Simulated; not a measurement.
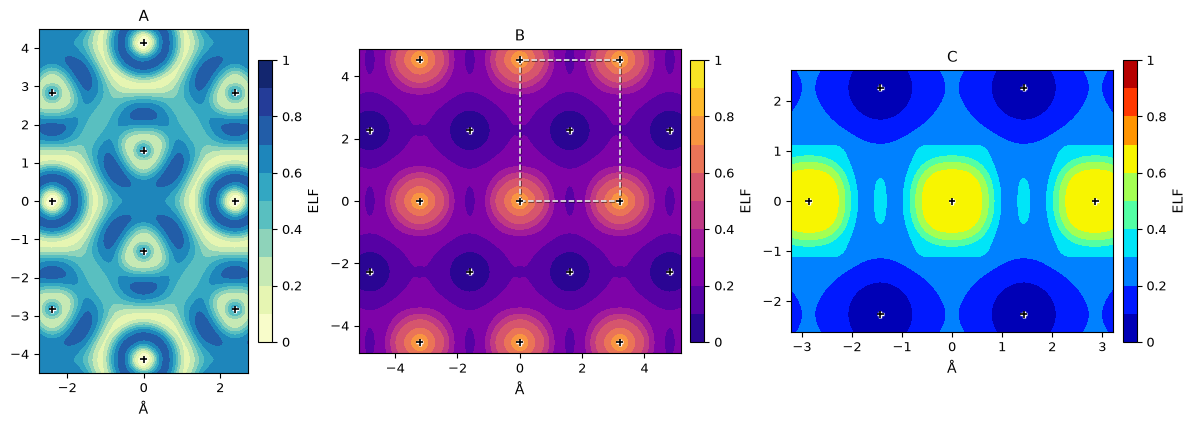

The ELF of 3 systems, each on a plane through atoms (crosses mark nuclei in the plane).

Theory: Kohn-Sham DFT of a periodic cell, PBEsol, built-in PAW.

System 1: ZnAu, the (110) plane of the conventional cell. Space group Pm-3m; computed pressure about −9 GPa in this cell.

```cif
data_structure
_symmetry_space_group_name_H-M 'P 1'
_symmetry_Int_Tables_number 1
_cell_length_a 3.2087
_cell_length_b 3.2087
_cell_length_c 3.2087
_cell_angle_alpha 90.000
_cell_angle_beta 90.000
_cell_angle_gamma 90.000
_cell_volume 33.04
loop_
_atom_site_label
_atom_site_type_symbol
_atom_site_fract_x
_atom_site_fract_y
_atom_site_fract_z
_atom_site_occupancy
Au1 Au 0.00000 0.00000 0.00000 1
Zn1 Zn 0.50000 0.50000 0.50000 1
```

System 2: TaSi2, the (001) plane of the conventional cell. Space group P6₄22; computed pressure about −2 GPa in this cell.

```cif
data_structure
_symmetry_space_group_name_H-M 'P 1'
_symmetry_Int_Tables_number 1
_cell_length_a 4.7839
_cell_length_b 4.7839
_cell_length_c 6.5700
_cell_angle_alpha 90.000
_cell_angle_beta 90.000
_cell_angle_gamma 120.000
_cell_volume 130.21
loop_
_atom_site_label
_atom_site_type_symbol
_atom_site_fract_x
_atom_site_fract_y
_atom_site_fract_z
_atom_site_occupancy
Ta1 Ta 0.00000 0.50000 0.33333 1
Ta2 Ta 0.50000 0.50000 0.66667 1
Ta3 Ta 0.50000 0.00000 0.00000 1
Si1 Si 0.31794 0.15897 0.33333 1
Si2 Si 0.15897 0.84103 0.66667 1
Si3 Si 0.84103 0.68206 0.00000 1
Si4 Si 0.68206 0.84103 0.33333 1
Si5 Si 0.84103 0.15897 0.66667 1
Si6 Si 0.15897 0.31794 0.00000 1
```

System 3: ZnPt, the (011) plane of the conventional cell. Space group P4/mmm; computed pressure about −6 GPa in this cell.

```xyz
2
Lattice="2.8640 0.0000 0.0000 0.0000 2.8640 0.0000 0.0000 0.0000 3.5100" Properties=species:S:1:pos:R:3 pbc="T T T"
Pt    0.0000    0.0000    0.0000
Zn    1.4320    1.4320    1.7550
```

Question: Which map belongs to which system?

Answer: Panel A is system 2, TaSi2: the plane holds Ta and Si. Si–Si (2.63 Å): the ELF peaks at about 0.70 between the atoms. Panel B is system 1, ZnAu: the plane holds Au and Zn. Zn–Au (2.78 Å): the ELF is about 0.25 at the midpoint (no localised pair shows between them). Panel C is system 3, ZnPt: the plane holds Pt and Zn. Zn–Pt (2.68 Å): the ELF is about 0.30 at the midpoint (no shared electron pair shows on this line).

Time and hardware: 3 timed runs behind this (PBEsol single point; inputs of 2 to 9 atoms) took 1.3 to 2.1 s of wall time each, on 2 to 4 threads of AMD EPYC 9R45 (Zen 5) or Intel Xeon Platinum 8259CL (Skylake/Cascade Lake). Launch command of the longest: `dft run input.yaml --threads 2 --pin off --max-ram 5632MiB --backend cpu --events-out ev --progress --plain --runs-dir out`. The hosts were shared, so the times are rough. The program was a development build.
